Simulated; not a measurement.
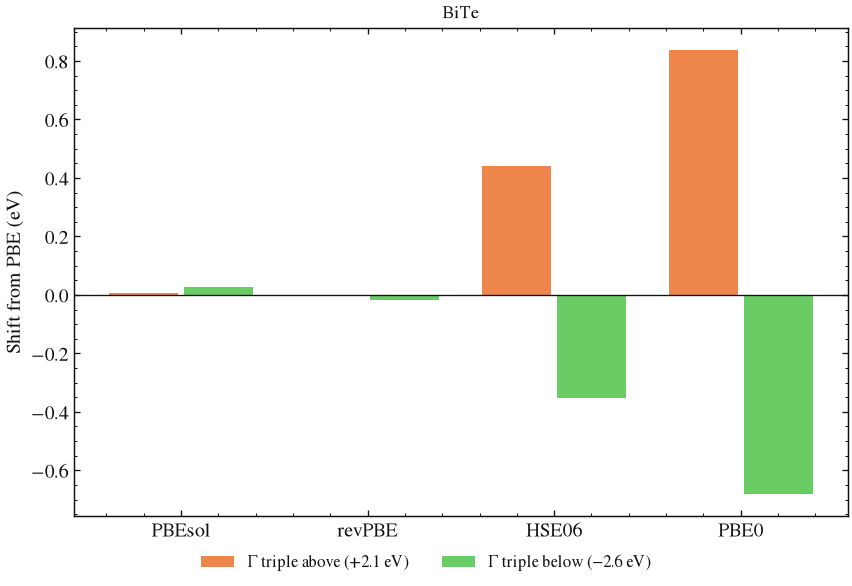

Levels near the Fermi level of rocksalt BiTe, space group Fm-3m (No. 225), 2 atoms in the primitive cell (cubic a = 6.470 Å), a metal, by five methods on one cell, as shifts from PBE. Each level is counted from the Fermi level of its run and named by k point, degeneracy (spin aside) and side; the legend gives its PBE energy.

> Which method departs most from PBE, and how?

PBE0: it moves Γ triple above by +0.84 eV and Γ triple below by −0.68 eV. Exact exchange pushes filled levels down from the Fermi level and so widens the occupied bands.

| method | Γ triple above (eV) | Γ triple below (eV) |
| --- | --- | --- |
| PBE | 2.12 | −2.58 |
| PBEsol | 2.12 | −2.55 |
| revPBE | 2.12 | −2.60 |
| HSE06 | 2.56 | −2.93 |
| PBE0 | 2.96 | −3.26 |

Settings. PBE: built-in PAW, 7×7×7 k mesh, 420 eV cutoff, Fermi-Dirac smearing of 0.05 eV. PBEsol: built-in PAW, 7×7×7 k mesh, 420 eV cutoff, Fermi-Dirac smearing of 0.05 eV. revPBE: built-in PAW, 7×7×7 k mesh, 420 eV cutoff, Fermi-Dirac smearing of 0.05 eV. HSE06: built-in PAW, 6×6×6 k mesh, 420 eV cutoff, Fermi-Dirac smearing of 0.05 eV. PBE0: built-in PAW, 6×6×6 k mesh, 420 eV cutoff, Fermi-Dirac smearing of 0.05 eV. No run carries moments or holds spin-orbit coupling.

Spin-orbit coupling is left out, which matters for Bi and Te. PBEsol, revPBE, HSE06 and PBE0: the PAW data sets were made with another functional. HSE06: the k mesh is thin for a metal, so its Fermi level is uncertain. PBE0: unscreened exact exchange wrongly thins out the states at the Fermi level of a metal. The meshes or smearings differ, which moves the Fermi levels.

Wall time of the runs with 2 atoms in the input: PBE single point, 1.1 s on 2 threads; PBEsol single point, 1.7 s on 2 threads; revPBE band structure, 3.1 s on 2 threads; PBE0 single point, 66 s on one NVIDIA H100 GPU, with 2 threads; HSE06 band structure, 96 s on one NVIDIA H100 GPU, with 2 threads. They ran on 2 threads of various AMD EPYC and Arm Neoverse processors, plus one NVIDIA H100 GPU for 2 of the runs. The times give a sense of scale, and aren't a controlled comparison. The hosts were shared, so the times are rough. The program was a development build.
